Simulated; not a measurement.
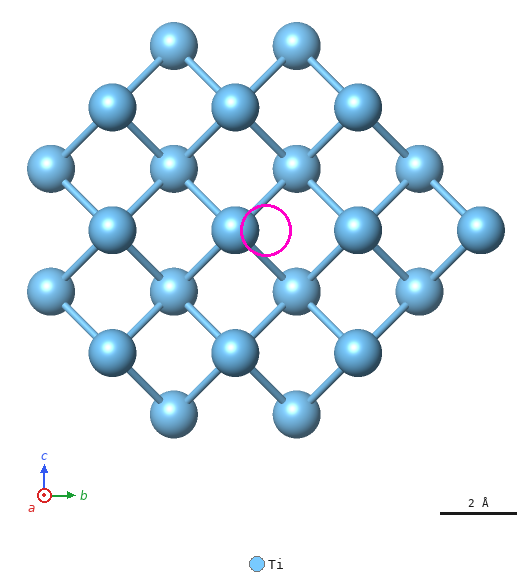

Perfect Ti. Style: ball-and-stick. Shown: the atoms within 6.0 Å of one point, in a slice 3.4 Å thick across the line of sight, along the a axis.

Level of theory: DFT PBE, scalar-relativistic, plane waves, PAW. Set-up: plane-wave cutoff 420 eV; k-point mesh 4 × 4 × 4; occupations gaussian; smearing width 0.1 eV; no spin polarisation. The cell is small and the k-mesh coarse, so the numbers are rough. The axes drawn are those of the host's conventional cell.

An extra hydrogen atom is put between the host's atoms (an interstitial) at the ringed place, in charge state 0. The supercell has 32 sites, and the atoms are relaxed at the host's cell.

Q: How do the neighbours respond?

A: The H atom starts at a place that has, in the undisturbed host, about 4 Ti at 1.82 Å around it and ends with 4 Ti at 1.86 Å. Of the host's atoms, a titanium atom moves furthest from its site, by 0.26 Å. Relaxing the atoms from the host's sites lowers the energy by 1.70 eV. At a tolerance of 0.02 Å the relaxed supercell has space group I-42m.

The relaxed defect, seen from the same direction:

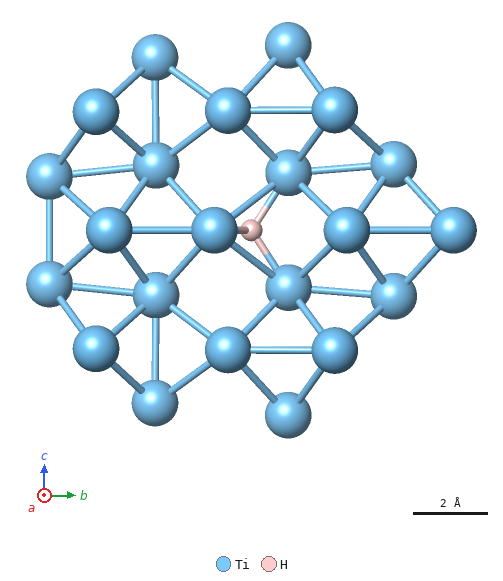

Wall time of the runs, where recorded: PBE single point (32 atoms), 8.9 s; PBE relaxation (33 atoms), 2.9 min. They ran on 4 threads of AMD EPYC 9R45 (Zen 5). The times give a sense of scale, and aren't a controlled comparison. The machines were shared with other jobs. The program was a development build.
